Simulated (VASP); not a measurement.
Run report: TiO2, geometry relaxation (part 2 of 3)

The same run, continued: TiO2 (P4₂/mnm, 6 atoms in the cell); Kohn-Sham DFT of a periodic cell, revPBE, VASP PAW PBE potentials, recommended, no spin polarisation (VASP 6.6.1); cutoff 600 eV, 6×6×9 k-mesh, fermi-dirac of 0.05 eV. The structure derives from a Materials Project entry.

Geometry of the input (Å; fractional positions):
```
4.5998  0.0000  0.0000
0.0000  4.5998  0.0000
0.0000  0.0000  2.9592
Ti 0.0000  0.0000  0.5000
Ti 0.5000  0.5000  0.0000
O  0.3043  0.3043  0.5000
O  0.1957  0.8043  0.0000
O  0.8043  0.1957  0.0000
O  0.6957  0.6957  0.5000
```

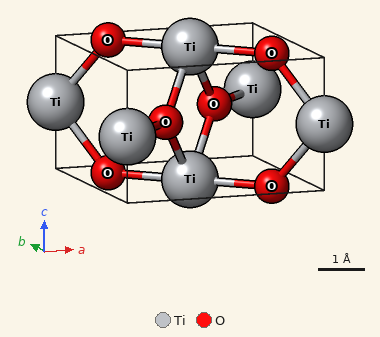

*The starting structure (ball-and-stick view of the cell of the calculation, seen slightly off an axis).*

**Parts of OUTCAR, continued**
```
 Following reciprocal coordinates:
            Coordinates               Weight
  0.000000  0.000000  0.000000      1.000000
  0.166667  0.000000  0.000000      4.000000
  0.333333  0.000000  0.000000      4.000000
  0.500000  0.000000  0.000000      2.000000
  0.166667  0.166667  0.000000      4.000000
  0.333333  0.166667  0.000000      8.000000
  0.500000  0.166667  0.000000      4.000000
  0.333333  0.333333  0.000000      4.000000
  0.500000  0.333333  0.000000      4.000000
  0.500000  0.500000  0.000000      1.000000
  0.000000  0.000000  0.111111      2.000000
  0.166667  0.000000  0.111111      8.000000
  0.333333  0.000000  0.111111      8.000000
  0.500000  0.000000  0.111111      4.000000
  0.166667  0.166667  0.111111      8.000000
  0.333333  0.166667  0.111111     16.000000
  0.500000  0.166667  0.111111      8.000000
  0.333333  0.333333  0.111111      8.000000
  0.500000  0.333333  0.111111      8.000000
  0.500000  0.500000  0.111111      2.000000
  0.000000  0.000000  0.222222      2.000000
  0.166667  0.000000  0.222222      8.000000
  0.333333  0.000000  0.222222      8.000000
  0.500000  0.000000  0.222222      4.000000
 [... further k-points ...]
   k-points           NKPTS =     50   k-points in BZ     NKDIM =     50   number of bands    NBANDS=     28
   number of dos      NEDOS =    301   number of ions     NIONS =      6
   total plane-waves  NPLWV =  38400
   dimension x,y,z NGX =    40 NGY =   40 NGZ =   24
   dimension x,y,z NGXF=    80 NGYF=   80 NGZF=   48
   ions per type =               2   4
   NGX,Y,Z   is equivalent  to a cutoff of  14.46, 14.46, 13.48 a.u.
   NGXF,Y,Z  is equivalent  to a cutoff of  28.91, 28.91, 26.97 a.u.
 SYSTEM =  TiO2
   PREC   = accura    normal or accurate (medium, high low for compatibility)
   ISTART =      0    job   : 0-new  1-cont  2-samecut
   ICHARG =      2    charge: 1-file 2-atom 10-const
   ISPIN  =      1    spin polarized calculation?
   LNONCOLLINEAR =      F non collinear calculations
   LSORBIT =      F    spin-orbit coupling
   LASPH  =      T    aspherical Exc in radial PAW
   ENCUT  =  600.0 eV  44.10 Ry    6.64 a.u.   9.19  9.19  5.91*2*pi/ulx,y,z
   NELM   =     80;   NELMIN=  2; NELMDL= -5     # of ELM steps
   EDIFF  = 0.1E-05   stopping-criterion for ELM
   LREAL  =      F    real-space projection
   EDIFFG = -.2E-01   stopping-criterion for IOM
   NSW    =     60    number of steps for IOM
   IBRION =      2    ionic relax: 0-MD 1-quasi-New 2-CG
   NFREE  =      1    steps in history (QN), initial steepest desc. (CG)
   ISIF   =      3    stress and relaxation
   ISYM   =      2    0-nonsym 1-usesym 2-fastsym
   POTIM  = 0.5000    time-step for ionic-motion
   TEBEG  =    0.0;   TEEND  =   0.0 temperature during run
   PSTRESS=    0.0 pullay stress
   NELECT =      48.0000    total number of electrons
   NUPDOWN=      -1.0000    fix difference up-down
   EMIN   =  10.00;   EMAX   =-10.00  energy-range for DOS
   EFERMI =   0.00;   METHOD = LEGACY
   ISMEAR =    -1;   SIGMA  =   0.05  broadening in eV -4-tet -1-fermi 0-gaus
   EFERMI_NEDOS =   21; number of points for ismear=-14 and -15
   IALGO  =     38    algorithm
   IMIX   =      4    mixing-type and parameters
     AMIX     =   0.40;   BMIX     =  1.00
     AMIX_MAG =   1.60;   BMIX_MAG =  1.00
  volume/ion in A,a.u.               =      10.44        70.42
  Fermi-wavevector in a.u.,A,eV,Ry     =   1.498309  2.831394 30.544140  2.244931
  Thomas-Fermi vector in A             =   2.610085
   LORBIT       =      0    0 simple, 1 ext, 2 COOP (PROOUT), +10 PAW based schemes
   GGA     = RE    functional components
   LHFCALC =     F    Hartree Fock is set to
   AEXX    =    0.0000 exact exchange contribution
   IVDW    =     0    specifies the selected vdW correction
   LEPSILON=     F    determine dielectric tensor
   LRPA    =     F    only Hartree local field effects (RPA)
 conjugate gradient relaxation of ions
 non-spin polarized calculation
  energy-cutoff  :      600.00
  volume of cell :       62.61
 maximum number of plane-waves:      2112
 NGX is ok and might be reduce to    40
   NGX = 19   NGY = 19   NGZ = 11

--------------------------------------- Ionic step        1  -------------------------------------------

 number of electron      47.9999988 magnetization

 Free energy of the ion-electron system (eV)
  ---------------------------------------------------
  ext. energy  EPLUGINS =         0.00000000
  ---------------------------------------------------
  free energy    TOTEN  =       -51.47945749 eV

  energy without entropy =      -51.47945749  energy(sigma->0) =      -51.47945749

------------------------ aborting loop because EDIFF is reached ----------------------------------------

  FORCE on cell =-STRESS in cart. coord.  units (eV):
  Direction    XX          YY          ZZ          XY          YZ          ZX
  --------------------------------------------------------------------------------------
  -------------------------------------------------------------------------------------
  Total        3.2737833      3.2737833      3.2139746     -0.0000000      0.0000000      0.0000000
  in kB       83.7720718     83.7720718     82.2416422     -0.0000000      0.0000000      0.0000000
  external PRESSURE =      83.2619286 kB  Pullay stress =       0.0000000 kB

 VOLUME and BASIS-vectors are now :
 -----------------------------------------------------------------------------
  energy-cutoff  :      600.00
  volume of cell :       62.61
      direct lattice vectors                 reciprocal lattice vectors
     4.599837324  0.000000000  0.000000000     0.217398993  0.000000000  0.000000000
     0.000000000  4.599837324  0.000000000     0.000000000  0.217398993  0.000000000
     0.000000000  0.000000000  2.959213560     0.000000000  0.000000000  0.337927622

 POSITION                                       TOTAL-FORCE (eV/Angst)
 -----------------------------------------------------------------------------------
      0.00000      0.00000      1.47961         0.000000     -0.000000     -0.000000
      2.29992      2.29992      0.00000         0.000000     -0.000000     -0.000000
      1.39983      1.39983      1.47961        -0.028760     -0.028760     -0.000000
      0.90009      3.69975      0.00000         0.028760     -0.028760     -0.000000
      3.69975      0.90009      0.00000        -0.028760      0.028760      0.000000
      3.20001      3.20001      1.47961         0.028760      0.028760      0.000000
 -----------------------------------------------------------------------------------
    total drift:                                0.000000      0.000000     -0.000000

  FREE ENERGIE OF THE ION-ELECTRON SYSTEM (eV)
  ---------------------------------------------------
  free  energy   TOTEN  =       -51.4794574879 eV

  energy  without entropy=      -51.4794574875  energy(sigma->0) =      -51.47945749

--------------------------------------- Ionic step        2  -------------------------------------------

 number of electron      48.0000001 magnetization

------------------------ aborting loop because EDIFF is reached ----------------------------------------

  FORCE on cell =-STRESS in cart. coord.  units (eV):
  Direction    XX          YY          ZZ          XY          YZ          ZX
  --------------------------------------------------------------------------------------
  -------------------------------------------------------------------------------------
  Total       -2.8902219     -2.8902219     -4.5803195     -0.0000000      0.0000000      0.0000000
  in kB      -68.4435130    -68.4435130   -108.4668128     -0.0000000      0.0000000      0.0000000
  external PRESSURE =     -81.7846129 kB  Pullay stress =       0.0000000 kB

 VOLUME and BASIS-vectors are now :
 -----------------------------------------------------------------------------
  energy-cutoff  :      600.00
  volume of cell :       67.66
      direct lattice vectors                 reciprocal lattice vectors
     4.720917305  0.000000000  0.000000000     0.211823240  0.000000000  0.000000000
    -0.000000000  4.720917305  0.000000000     0.000000000  0.211823240  0.000000000
     0.000000000  0.000000000  3.035684899     0.000000000  0.000000000  0.329414954

 POSITION                                       TOTAL-FORCE (eV/Angst)
 -----------------------------------------------------------------------------------
     -0.00000      4.72092      1.51784         0.000000     -0.000000      0.000000
      2.36046      2.36046      3.03568         0.000000     -0.000000      0.000000
      1.43525      1.43525      1.51784         0.227847      0.227847     -0.000000
      0.92521      3.79571      3.03568        -0.227847      0.227847     -0.000000
      3.79571      0.92521      0.00000         0.227847     -0.227847      0.000000
      3.28567      3.28567      1.51784        -0.227847     -0.227847      0.000000
 -----------------------------------------------------------------------------------
    total drift:                                0.000000      0.000000     -0.000000

  FREE ENERGIE OF THE ION-ELECTRON SYSTEM (eV)
  ---------------------------------------------------
  free  energy   TOTEN  =       -51.4627058106 eV

  energy  without entropy=      -51.4627058073  energy(sigma->0) =      -51.46270581

--------------------------------------- Ionic step        3  -------------------------------------------

 number of electron      47.9999988 magnetization

------------------------ aborting loop because EDIFF is reached ----------------------------------------

  FORCE on cell =-STRESS in cart. coord.  units (eV):
  Direction    XX          YY          ZZ          XY          YZ          ZX
  --------------------------------------------------------------------------------------
  -------------------------------------------------------------------------------------
  Total        0.2672247      0.2672247     -0.5960998      0.0000000      0.0000000      0.0000000
  in kB        6.5964813      6.5964813    -14.7148123      0.0000000      0.0000000      0.0000000
  external PRESSURE =      -0.5072832 kB  Pullay stress =       0.0000000 kB

 VOLUME and BASIS-vectors are now :
 -----------------------------------------------------------------------------
  energy-cutoff  :      600.00
  volume of cell :       64.90
      direct lattice vectors                 reciprocal lattice vectors
     4.655632440  0.000000000  0.000000000     0.214793589  0.000000000  0.000000000
    -0.000000000  4.655632440  0.000000000     0.000000000  0.214793589  0.000000000
     0.000000000  0.000000000  2.994452476     0.000000000  0.000000000  0.333950867

 POSITION                                       TOTAL-FORCE (eV/Angst)
 -----------------------------------------------------------------------------------
      0.00000      0.00000      1.49723        -0.000000     -0.000000      0.000000
      2.32782      2.32782      0.00000        -0.000000     -0.000000      0.000000
      1.41614      1.41614      1.49723         0.098180      0.098180     -0.000000
      0.91167      3.74396      0.00000        -0.098180      0.098180     -0.000000
      3.74396      0.91167      0.00000         0.098180     -0.098180      0.000000
      3.23949      3.23949      1.49723        -0.098180     -0.098180      0.000000
 -----------------------------------------------------------------------------------
    total drift:                               -0.000000     -0.000000     -0.000000

  FREE ENERGIE OF THE ION-ELECTRON SYSTEM (eV)
  ---------------------------------------------------
  free  energy   TOTEN  =       -51.5368022065 eV

  energy  without entropy=      -51.5368022054  energy(sigma->0) =      -51.53680221

--------------------------------------- Ionic step        4  -------------------------------------------

 number of electron      47.9999988 magnetization

------------------------ aborting loop because EDIFF is reached ----------------------------------------

  FORCE on cell =-STRESS in cart. coord.  units (eV):
  Direction    XX          YY          ZZ          XY          YZ          ZX
  --------------------------------------------------------------------------------------
  -------------------------------------------------------------------------------------
  Total        0.3246599      0.3246599     -0.5249214      0.0000000      0.0000000      0.0000000
  in kB        8.0200093      8.0200093    -12.9670292      0.0000000      0.0000000      0.0000000
  external PRESSURE =       1.0243298 kB  Pullay stress =       0.0000000 kB

 VOLUME and BASIS-vectors are now :
 -----------------------------------------------------------------------------
  energy-cutoff  :      600.00
  volume of cell :       64.86
      direct lattice vectors                 reciprocal lattice vectors
     4.654516537  0.000000000  0.000000000     0.214845085  0.000000000  0.000000000
    -0.000000000  4.654516537  0.000000000     0.000000000  0.214845085  0.000000000
     0.000000000  0.000000000  2.993747697     0.000000000  0.000000000  0.334029484

 POSITION                                       TOTAL-FORCE (eV/Angst)
 -----------------------------------------------------------------------------------
      0.00000      0.00000      1.49687        -0.000000     -0.000000     -0.000000
      2.32726      2.32726      0.00000        -0.000000     -0.000000     -0.000000
      1.41582      1.41582      1.49687         0.095749      0.095749     -0.000000
      0.91144      3.74307      0.00000        -0.095749      0.095749     -0.000000
      3.74307      0.91144      0.00000         0.095749     -0.095749      0.000000
      3.23870      3.23870      1.49687        -0.095749     -0.095749      0.000000
 -----------------------------------------------------------------------------------
    total drift:                               -0.000000      0.000000     -0.000000
```

The command was `mpirun -np 1 vasp_std > vasp.out`.
